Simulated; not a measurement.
CuMo13S26: several calculations on one system

**1. Relaxation**

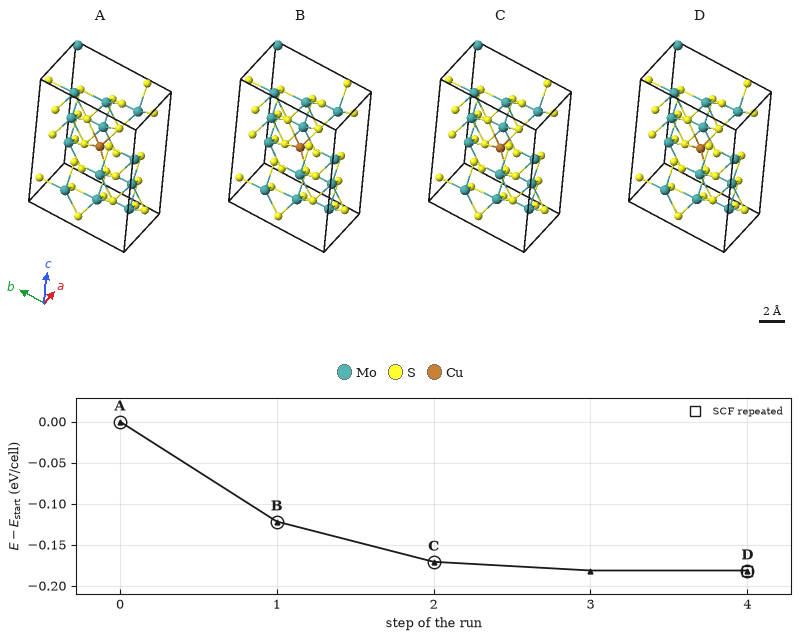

Frames of a relaxation of a defect cell of composition CuMo13S26, marked on the history of the run. Style: ball-and-stick. Shown: the cell of the calculation (origin shifted), from a free direction.

Case: Cu interstitial, charge +0, atoms relaxed at the host's cell.

Method: DFT PBE, scalar-relativistic, plane waves, PAW. Settings: plane-wave cutoff 420 eV; k-point mesh 2 × 2 × 2; occupations gaussian; smearing width 0.01 eV; mesh shifted by (0.5, 0.5, 0.5); collinear spin; atoms relaxed in a fixed cell; force threshold 0.025 eV/Å; at most 45 steps.

> What happens along the run?

Over 3 accepted moves (4 points after the start) the energy falls by 0.181 eV per cell of the calculation. Largest force component: 0.71 eV/Å at the start, 0.023 eV/Å at the end. 1 step only repeated the SCF at the same geometry. The Cu atom moves most: 0.22 Å along [−1 −1 −1]. Largest moves by element: Cu 0.22 Å, S 0.10 Å, Mo 0.05 Å. The cell doesn't change. Among the contacts that change: Cu–S 2.627 → 2.306 Å, Cu–S 2.475 → 2.554 Å, Mo–S 2.413 → 2.484 Å, Cu–S 2.538 → 2.603 Å. Among the angles between lasting bonds that change: S–Cu–S 80.1° → 74.8°, S–Cu–S 78.9° → 74.1°, Mo–S–Cu 98.6° → 102.6°. From step 0 to 1: the Cu atom moves most (0.09 Å), energy −0.122 eV per cell of the calculation. From step 1 to 2: the Cu atom moves most (0.08 Å), energy −49.0 meV per cell of the calculation. From step 2 to 4: the Cu atom moves most (0.05 Å), energy −10.6 meV per cell of the calculation.

**2. Relaxation**

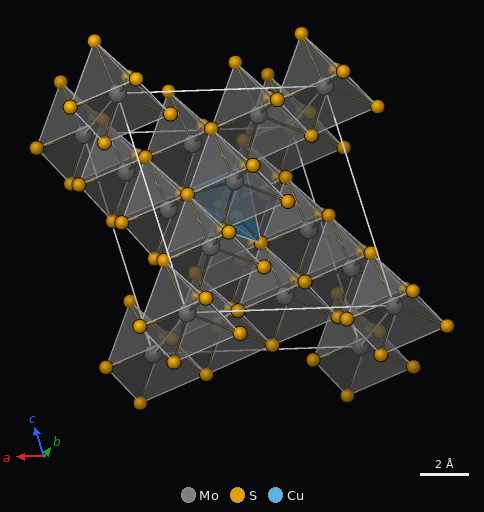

Starting structure of a defect cell of composition CuMo₁₃S₂₆ (cell charge +1). Style: polyhedral. Shown: the cell of the calculation, from a free direction.

Case: Cu interstitial, charge +1, atoms relaxed at the host's cell.

All numbers below come from DFT PBE, scalar-relativistic, plane waves, PAW.

(plane-wave cutoff 420 eV; k-point mesh 2 × 2 × 2; occupations gaussian; smearing width 0.01 eV; mesh shifted by (0.5, 0.5, 0.5); collinear spin; atoms relaxed in a fixed cell; force threshold 0.025 eV/Å; at most 45 steps)

```
CELL_PARAMETERS angstrom
1.59259 6.43637 7.43832
-6.37035 -1.83896 7.43832
4.77776 -4.59741 7.43832
ATOMIC_POSITIONS crystal
Mo 0.07668 0.69292 0.23103
Mo 0.99951 0.99964 0.99956
Mo 0.15556 0.38662 0.46393
Mo 0.30776 0.76879 0.92204
Mo 0.38645 0.46405 0.15556
Mo 0.53789 0.84439 0.61433
Mo 0.76868 0.92215 0.30782
Mo 0.23103 0.07681 0.69286
Mo 0.46394 0.15574 0.38651
Mo 0.61436 0.53795 0.84439
Mo 0.69283 0.23115 0.07677
Mo 0.84438 0.61439 0.53792
Mo 0.92215 0.30786 0.76879
S 0.48125 0.09350 0.63668
S 0.40760 0.40808 0.40769
S 0.55692 0.78689 0.86324
S 0.71449 0.17135 0.32589
S 0.78677 0.86332 0.55698
S 0.94237 0.24929 0.01752
S 0.17137 0.32595 0.71444
S 0.63660 0.48136 0.09349
S 0.86328 0.55708 0.78686
S 0.01736 0.94245 0.24924
S 0.09345 0.63677 0.48122
S 0.24921 0.01746 0.94239
S 0.32580 0.71459 0.17124
S 0.34019 0.95880 0.49239
S 0.26608 0.26619 0.26611
S 0.41874 0.64354 0.71831
S 0.56969 0.03438 0.18773
S 0.64354 0.71833 0.41873
S 0.80086 0.10936 0.87865
S 0.03424 0.18780 0.56978
S 0.49242 0.34027 0.95867
S 0.71899 0.41839 0.64396
S 0.87858 0.80095 0.10922
S 0.95862 0.49248 0.34021
S 0.10917 0.87872 0.80085
S 0.18765 0.56980 0.03423
Cu 0.50840 0.51491 0.51002
```

Question: Predict the outcome.

Answer: Over 5 accepted moves (6 points after the start) the energy falls by 27.0 meV per cell of the calculation. The largest force component goes from 0.36 to 0.019 eV/Å. 1 step only repeated the SCF at the same geometry. Cu40 moves most: 0.089 Å along [−2 3 −1]. Largest moves by element: Cu 0.089 Å, S 0.033 Å, Mo 0.026 Å. The cell doesn't change. Near-neighbour distances that change, for instance: S35–Cu40 2.603 → 2.700 Å, Mo13–S35 2.476 → 2.442 Å, Mo4–S29 2.484 → 2.457 Å, S29–Cu40 2.554 → 2.542 Å. Bond angles that change, for instance: S15–Cu40–S35 134.2° → 131.0°, Mo4–S29–Cu40 174.6° → 172.3°. The program noted that the starting moments weren't kept.

The end point in the same view:

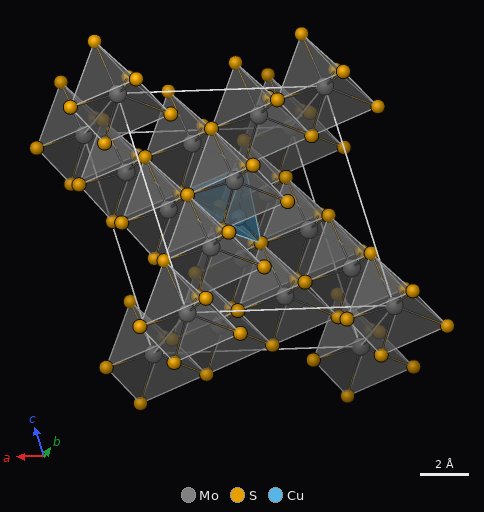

Limits of the set-up: the cell is charged, on a uniform background, and energies carry no finite-size correction.

**3. Defect**

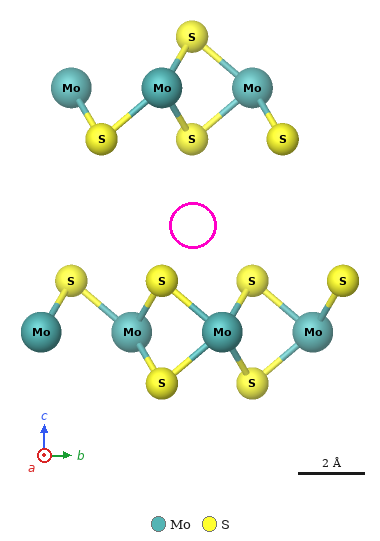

Perfect MoS₂. A ball-and-stick model of the atoms within 6.0 Å of one point, in a slice 5.0 Å thick across the line of sight, seen along the a axis.

These are results of DFT PBE, scalar-relativistic, plane waves, PAW, not measurements. Set-up: plane-wave cutoff 420 eV; k-point mesh 2 × 2 × 2; occupations gaussian; smearing width 0.01 eV; mesh shifted by (0.5, 0.5, 0.5); collinear spin. The cell is small and the k-mesh coarse, so the numbers are rough. The axes drawn are those of the host's conventional cell.

An extra copper atom is put between the host's atoms (an interstitial) at the ringed place, in charge state 0. The supercell has 39 sites, and the atoms are relaxed at the host's cell.

**How do the neighbours respond?**

The Cu atom starts with 4 S at 2.47 to 2.63 Å around its place and ends with 4 S at 2.31 to 2.60 Å. Of the host's atoms, a sulfur atom moves furthest from its site, by 0.10 Å. The Cu atom itself moves about 0.22 Å from where it was put, the exact value depending on how a shift of the host is counted. The cell's net moment is 1.00 μB. Relaxing the atoms from the host's sites lowers the energy by 0.18 eV. At a tolerance of 0.02 Å the relaxed supercell has space group P1.

The relaxed defect, seen from the same direction:

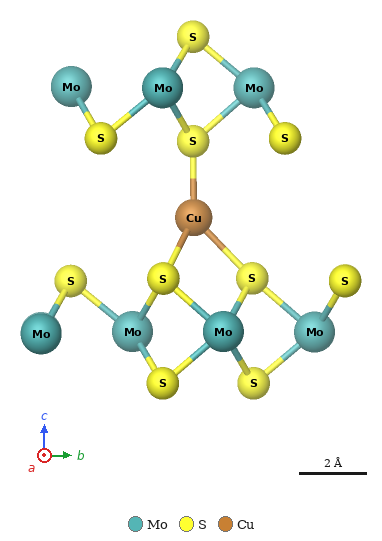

Wall-clock times, where recorded: PBE single point (39 atoms), 65 s on 4 threads of AMD EPYC (Zen 3); PBE relaxation (2 runs, 40 atoms), 3.6 min each on 4 threads of Intel Xeon 6975P-C (Granite Rapids). Launch command: `dft run input.yaml --threads 4 --pin off --max-ram 10240MiB --backend cpu --events-out ev --progress --plain --runs-dir out`. Each time covers all that its run computed. The machines were shared with other jobs. The program was a development build.
